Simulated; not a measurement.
## What a change does: single-point calculation on AlAs

System: AlAs (F-43m, 2 atoms in the cell).
Method of run 1: DFT, PBEsol, plane waves, PAW, no spin polarisation.

The structure derives from an entry of the Crystallography Open Database. Text and figures count atoms from 1; the logs count them from 0 in places.

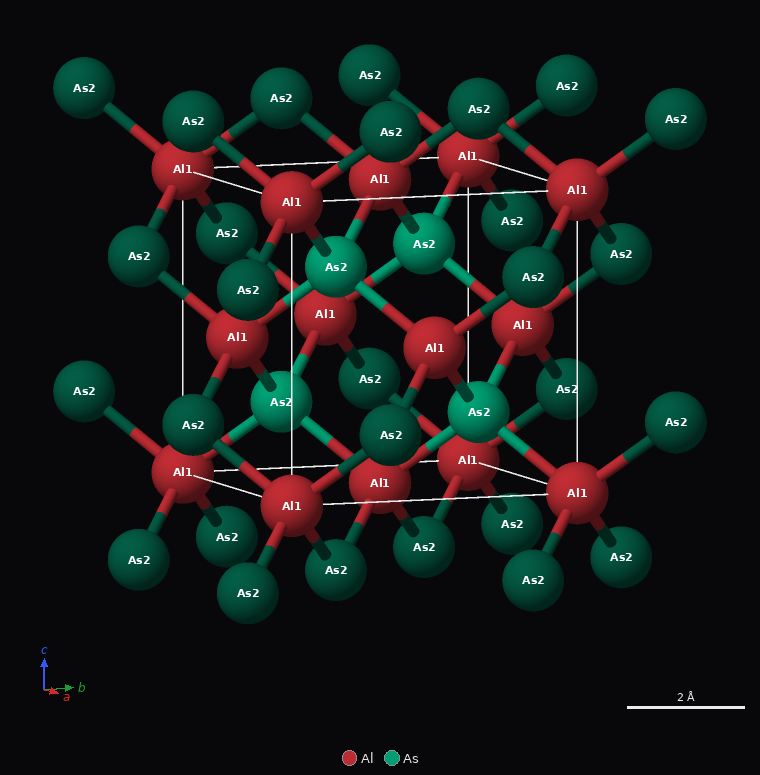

**Figure 1.** The input geometry (ball-and-stick view of the cell 4 times as large as that of the calculation, set on its symmetry axes, seen slightly off an axis; neighbours outside the cell are drawn fainter; atoms are numbered from 1 in the order of the input).

### The input, run 1
```yaml
crystal:
  lattice:
    - [0.0, 2.6119405933, 2.6119405933]
    - [2.6119405933, 0.0, 2.6119405933]
    - [2.6119405933, 2.6119405933, 0.0]
  atoms:
    - { symbol: Al, position: [0.0, 0.0, 0.0] }
    - { symbol: As, position: [0.75, 0.75, 0.75] }
basis:
  ecutwfc: 420
  xc_grid: 3
kpoints:
  mp_grid: { grid: [8, 8, 8] }
hamiltonian:
  xc: pbesol
scf:
  occupations: { method: fixed }
output:
  forces: true
  eigenvalues: true
  stress: true
```

Command:
```bash
dft run input.yaml --threads 1 --pin off --max-ram 3072MiB --backend cpu --events-out ev --progress --plain --runs-dir out
```

Hardware: 1 thread of Intel Xeon @ 2.90GHz (Ice Lake), 64 GiB of memory available, shared host.

### Output, shortened to warnings, some set-up lines, iterations and results (run 1)
```
Basis set: ecut = 420 eV, 725 PW (Γ), exchange–correlation on 75×75×75 points (27 copies of the dense FFT grid, shifted against one another)
Symmetry: 24 space group operations
k-points: 29 of 512 (time reversal used)
Initial density: superposition of atomic densities (neutral atoms: chi_scale 0, normalization atom), corrected by the library's trained network
[...]
SCF iter   1: F=—  HF=-5337.681325 eV  |F-HF|=—  |Δ(HF+E_count)|=         —  Δρ=2.21e-3  dr2=2.03e-3  ethr=1.77e-3  ⟨swp⟩=4.7  Hψ=1970  notcnv=0  defer=50
SCF iter   2: F=—  HF=-5337.680518 eV  |F-HF|=—  |Δ(HF+E_count)|=   8.06e-4  Δρ=1.01e-3  dr2=2.63e-4  ethr=1.13e-5  ⟨swp⟩=3.0  Hψ=935  notcnv=0  defer=52
SCF iter   3: F=—  HF=-5337.680538 eV  |F-HF|=—  |Δ(HF+E_count)|=   1.97e-5  Δρ=2.25e-4  dr2=8.15e-6  ethr=1.46e-6  ⟨swp⟩=2.9  Hψ=555  notcnv=0  defer=52
SCF iter   4: F=—  HF=-5337.680543 eV  |F-HF|=—  |Δ(HF+E_count)|=   5.40e-6  Δρ=3.66e-5  dr2=1.92e-7  ethr=4.53e-8  ⟨swp⟩=2.3  Hψ=612  notcnv=0  defer=7
SCF iter   5: F=-5337.680543 eV  HF=-5337.680543 eV  |F-HF|=4.11e-8  |Δ(HF+E_count)|=   1.43e-7  Δρ=1.06e-5  dr2=2.75e-8  ethr=1.07e-9  ⟨swp⟩=2.0  Hψ=638  notcnv=0  defer=6
SCF iter   6: F=-5337.680543 eV  HF=-5337.680543 eV  |F-HF|=4.80e-10  |Δ(HF+E_count)|=   1.09e-8  Δρ=1.79e-6  dr2=7.30e-10  ethr=1.53e-10  ⟨swp⟩=4.0  Hψ=1883  notcnv=0
SCF 1 converged in 6 iterations: F = -5337.680543 eV  dr2 = 7.30e-10
SCF converged after 6 iterations
Free energy (F): -5337.680543 eV
Harris-Foulkes:  -5337.680543 eV  (|F-HF|=4.80e-10)
Internal energy: -5337.680543 eV  (E = F + TS)
E sigma→0 (E₀):  -5337.680543 eV
Fermi energy:    9.237399 eV
--- Per-component energies (eV) ---
  E_band       = -221.420269
  E_kinetic    = 134.985914
  E_local      = -1923.703891  (includes V_loc(G=0)·N_el)
  E_nonlocal   = -656.671165
  E_hartree    = 1054.939476
  E_xc         = -121.814321
  E_vxc        = -113.206235  (∫ρ·V_xc dr)
  E_paw        = -2248.259965  (= ΣΔE_a)
  E_vpaw       = 227.295456  (= ΣTr[D̂ρ^β])
  E_aug_tail   = 0.000005  (compensation charges beyond the density's cutoff)
  E_ewald      = -1578.142164
  E_core_change = 0.985568  (= ΣΔE_core)
  E_smearing   = -0.000000  (= −TS)
  E_closure    = -0.000000  (closes the sum)
  Σ components = -5337.680543   (vs F -5337.680543, Δ=0.00e0)
--- Forces (eV/Å), atoms counted from 1 ---
  atom   1  Al    -0.00000000     0.00000000     0.00000000
  atom   2  As     0.00000000     0.00000000    -0.00000000
  max |Σ_I F_I| component: 1.62e-16 eV/Å
--- Stress (GPa, compression-positive) ---
       30.000118       0.000000       0.000000
        0.000000      30.000118       0.000000
       -0.000000       0.000000      30.000118
  P = ⅓ Tr σ = 30.0001 GPa (300.001 kbar)
```

For run 2 the input was changed thus:
```diff
-  xc_grid: 3
-  mp_grid: { grid: [8, 8, 8] }
+  mp_grid: { grid: [10, 10, 10] }
+  initial_density: { chi_scale: 0.0 }
```

What does this change do to the results?

The free energy of run 2 is 0.9 meV per atom lower, the joint effect of these numerical settings. The SCF takes 7 iterations against 6. The irreducible k-points go from 29 to 47. The two runs start from different initial densities, which also moves the count.

### Output, shortened to warnings, some set-up lines, iterations and results (run 2)
```
Basis set: ecut = 420 eV, 725 PW (Γ), exchange–correlation on 50×50×50 points (8 copies of the dense FFT grid, shifted against one another)
Symmetry: 24 space group operations
k-points: 47 of 1000 (time reversal used)
Initial density: superposition of atomic densities (chi_scale 0, normalization cell)
[...]
SCF iter   1: F=—  HF=-5338.036536 eV  |F-HF|=—  |Δ(HF+E_count)|=         —  Δρ=5.02e-2  dr2=1.03e0  ethr=3.10e-3  ⟨swp⟩=4.5  Hψ=3175  notcnv=0  defer=82
SCF iter   2: F=—  HF=-5337.718469 eV  |F-HF|=—  |Δ(HF+E_count)|=   3.18e-1  Δρ=2.00e-2  dr2=1.02e-1  ethr=3.10e-3  ⟨swp⟩=2.2  Hψ=1232  notcnv=0  defer=63
SCF iter   3: F=—  HF=-5337.686138 eV  |F-HF|=—  |Δ(HF+E_count)|=   3.23e-2  Δρ=4.65e-3  dr2=6.79e-3  ethr=5.69e-4  ⟨swp⟩=2.0  Hψ=1138  notcnv=0  defer=81
SCF iter   4: F=—  HF=-5337.682401 eV  |F-HF|=—  |Δ(HF+E_count)|=   3.74e-3  Δρ=1.31e-3  dr2=3.20e-4  ethr=3.77e-5  ⟨swp⟩=2.0  Hψ=1135  notcnv=0  defer=87
SCF iter   5: F=—  HF=-5337.682362 eV  |F-HF|=—  |Δ(HF+E_count)|=   3.97e-5  Δρ=1.54e-4  dr2=3.83e-6  ethr=1.78e-6  ⟨swp⟩=2.0  Hψ=712  notcnv=0  defer=87
SCF iter   6: F=—  HF=-5337.682345 eV  |F-HF|=—  |Δ(HF+E_count)|=   1.67e-5  Δρ=1.96e-5  dr2=4.84e-8  ethr=5.56e-10  ⟨swp⟩=5.0  Hψ=3522  notcnv=0
SCF iter   7: F=-5337.682345 eV  HF=-5337.682345 eV  |F-HF|=9.09e-13  |Δ(HF+E_count)|=   2.25e-8  Δρ=7.71e-7  dr2=1.73e-10  ethr=2.69e-10  ⟨swp⟩=2.0  Hψ=2298  notcnv=0
SCF 1 converged in 7 iterations: F = -5337.682345 eV  dr2 = 1.73e-10
SCF converged after 7 iterations
Free energy (F): -5337.682345 eV
Harris-Foulkes:  -5337.682345 eV  (|F-HF|=9.09e-13)
Internal energy: -5337.682345 eV  (E = F + TS)
E sigma→0 (E₀):  -5337.682345 eV
Fermi energy:    9.236313 eV
--- Per-component energies (eV) ---
  E_band       = -221.453080
  E_kinetic    = 134.974346
  E_local      = -1923.666227  (includes V_loc(G=0)·N_el)
  E_nonlocal   = -656.670222
  E_hartree    = 1054.906394
  E_xc         = -121.812572
  E_vxc        = -113.203639  (∫ρ·V_xc dr)
  E_paw        = -2248.257473  (= ΣΔE_a)
  E_vpaw       = 227.299847  (= ΣTr[D̂ρ^β])
  E_aug_tail   = 0.000005  (compensation charges beyond the density's cutoff)
  E_ewald      = -1578.142164
  E_core_change = 0.985568  (= ΣΔE_core)
  E_smearing   = -0.000000  (= −TS)
  E_closure    = -0.000000  (closes the sum)
  Σ components = -5337.682345   (vs F -5337.682345, Δ=0.00e0)
--- Forces (eV/Å), atoms counted from 1 ---
  atom   1  Al    -0.00000000     0.00000000     0.00000000
  atom   2  As     0.00000000     0.00000000    -0.00000000
  max |Σ_I F_I| component: 1.80e-16 eV/Å
--- Stress (GPa, compression-positive) ---
       29.987934       0.000000      -0.000000
        0.000000      29.987934       0.000000
       -0.000000       0.000000      29.987934
  P = ⅓ Tr σ = 29.9879 GPa (299.879 kbar)
```

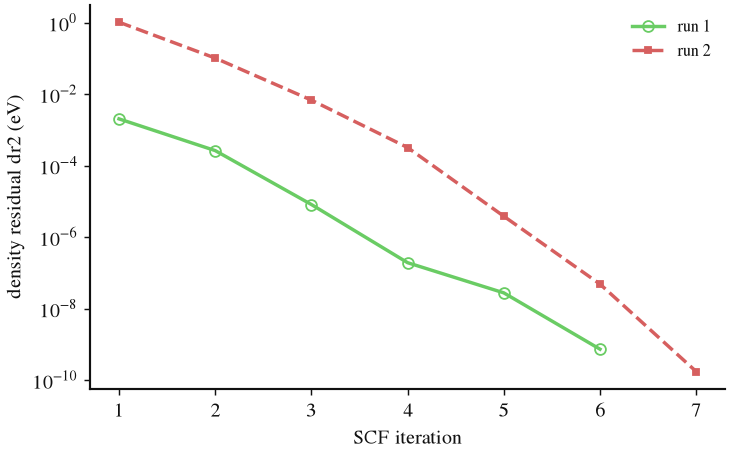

**Figure 2.** Convergence of the two runs: density residual dr2 against the SCF iteration. Run 1 takes 6 iterations in all, and run 2 takes 7.

### The two runs side by side

| quantity | run 1 | run 2 |
| --- | --- | --- |
| outcome | converged | converged |
| free energy per atom (eV) | −2668.8403 | −2668.8412 |
| gap on the mesh (eV) | 0.82 | 0.82 |
| pressure (GPa) | 30.00 | 29.99 |
| largest force (eV/Å) | 0.000 | 0.000 |
| SCF iterations | 6 | 7 |
| irreducible k-points | 29 | 47 |
| plane waves at Γ | 725 | 725 |
| wall time (shared host) | 1.9 s | 3 s |

For both runs: The cell is under a pressure of 30 GPa at this level, so it is not at its volume of zero pressure.
